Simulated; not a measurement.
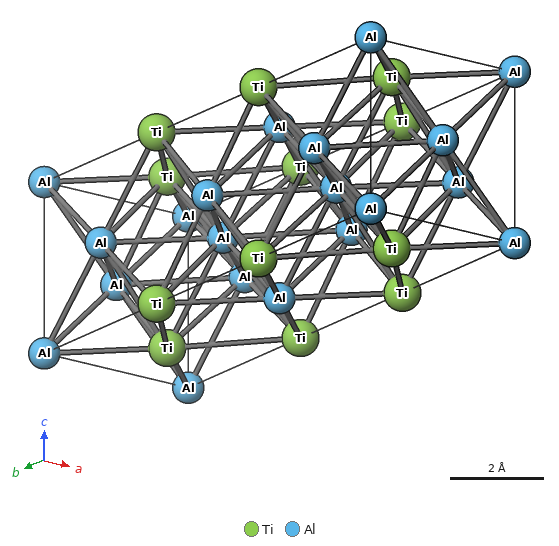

Phonons of crystalline TiAl2, space group Cmmm (No. 65), at the zone centre. Style: ball-and-stick. Shown: the conventional cell (2 times the calculation's cell), from a free direction. Lengths and directions refer to the drawn axes.

All numbers below come from DFT LDA, scalar-relativistic, plane waves, PAW.

Input file:
```yaml
crystal:
  lattice:
    - [1.9351608963, -5.9782341504, 0.0]
    - [1.9351608963, 5.9782341504, 0.0]
    - [0.0, 0.0, 3.9265520531]
  atoms:
    - { symbol: Ti, position: [0.6561140675, 0.3438859325, 0.0] }
    - { symbol: Ti, position: [0.3438859325, 0.6561140675, 0.0] }
    - { symbol: Al, position: [0.0, 0.0, 0.0] }
    - { symbol: Al, position: [0.8270000722, 0.1729999278, 0.5] }
    - { symbol: Al, position: [0.1729999278, 0.8270000722, 0.5] }
    - { symbol: Al, position: [0.5, 0.5, 0.5] }
basis:
  ecutwfc: 420
kpoints:
  mp_grid: { grid: [10, 10, 10] }
hamiltonian:
  xc: lda
scf:
  occupations: { method: fermi_dirac, width: 0.15 }
output:
  eigenvalues: true
phonons:
  method: dfpt
  eigenvectors: true
```

Run as
```bash
dft run input.yaml --threads 2 --pin off --max-ram 7168MiB --backend cpu --events-out ev --progress --plain --runs-dir out
```

The frequencies depend somewhat on the k-mesh and the smearing.

Q: List the optical modes.

A: The calculation's cell holds 6 atoms, so there are 15 optical modes, in 14 levels when close ones are counted together. No level is unstable.

| level | symmetry | frequency (cm⁻¹) | activity |
| --- | --- | --- | --- |
| 1 | B₁g | 223 | Raman-active |
| 2 | B₃g | 236 | Raman-active |
| 3 | B₁u | 240 | infrared-active |
| 4 | B₃u | 246 | infrared-active |
| 5 | A_g | 247 | Raman-active |
| 6 | B₂u | 262 | infrared-active |
| 7 | B₃u | 287 | infrared-active |
| 8 | B₂u | 294 | infrared-active |
| 9 | B₁u | 312 | infrared-active |
| 10 | A_g | 314 | Raman-active |
| 11 | B₃g | 320 | Raman-active |
| 12 | B₂u | 336 | infrared-active |
| 13 | B₁g | 345 | Raman-active |
| 14 | two close modes | 362 | not assigned |

In this calculation the crystal has no gap, so free carriers would screen its infrared response.

The modes drawn as arrows, 6 of the levels:

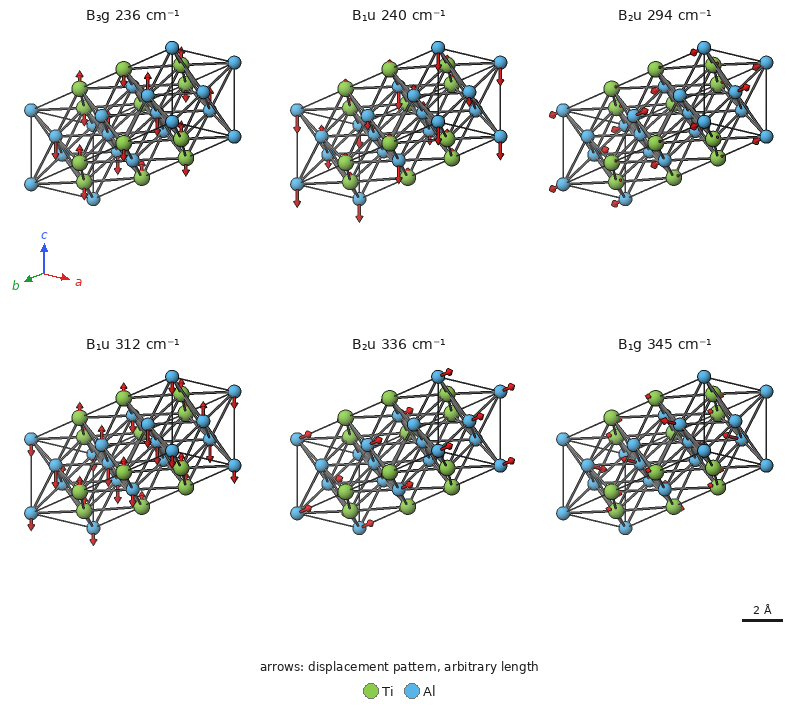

Cost: a run of the LDA phonon calculation behind this took 5.6 min on 2 threads of Intel Xeon Platinum 8259CL (Skylake/Cascade Lake), with a peak memory of 1.8 GiB. The host was shared, so the time is rough. The program was a development build.
